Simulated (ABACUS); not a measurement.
```xyz
8
Lattice="3.3300 0.0000 0.0000 0.0000 3.3300 0.0000 0.0000 0.0000 11.3900" Properties=species:S:1:pos:R:3 pbc="T T T"
Ta    0.0000    1.6650    2.8475
Ta    1.6650    0.0000    8.5425
Ta    0.0000    0.0000    0.0000
Ta    1.6650    1.6650    5.6950
P     1.6650    0.0000    2.8475
P     0.0000    1.6650    8.5425
P     0.0000    0.0000    5.6950
P     1.6650    1.6650    0.0000
```

Space group I4₁/amd; computed pressure about 18 GPa in this cell.

Theory: ABACUS, ABACUS Kohn-Sham DFT of a periodic cell, PBE, PseudoDojo NC SR 0.4.1 PBE standard.

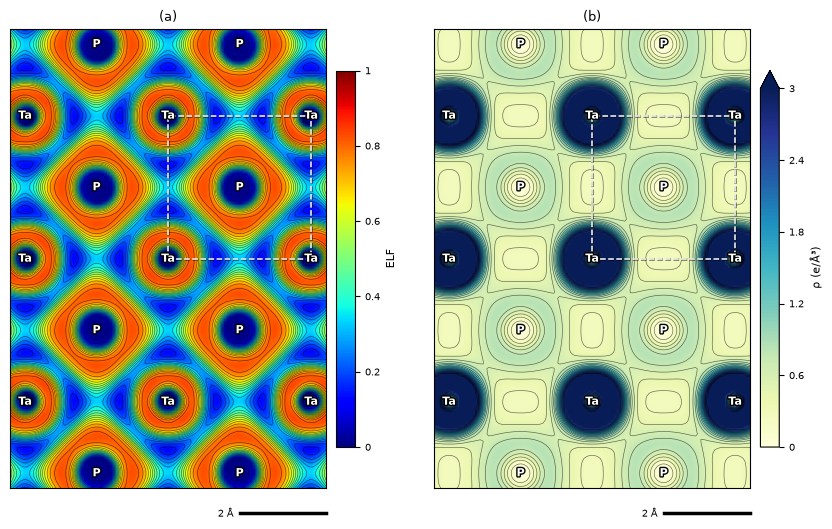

TaP. (a) ELF; (b) valence electron density on the (001) plane of the conventional cell.

In a pseudopotential calculation such maps are meaningful between the atoms, not at the nuclei.

> Interpret the plot.

Atoms in the plane: Ta and P.
Ta–P (2.35 Å): ρ at the midpoint is about 0.61 e/Å³; the ELF peaks at about 0.80 in the valence shell of P, 0.8 Å from its nucleus, and is about 0.40 at the midpoint.
Between the atoms the lowest density in this plane is 0.26 e/Å³.
The features right at Ta lie inside the core regions, where the map follows smoothed inner orbitals and isn't to be read closely.

Time and hardware: the PBE single point behind this (4 atoms in its input) took 2.3 min of wall time on 4 MPI ranks of Intel Xeon Platinum 8559C (Emerald Rapids). Command: `OMP_NUM_THREADS=1 mpirun -np 4 abacus > log`. The host was shared, so the time is rough.
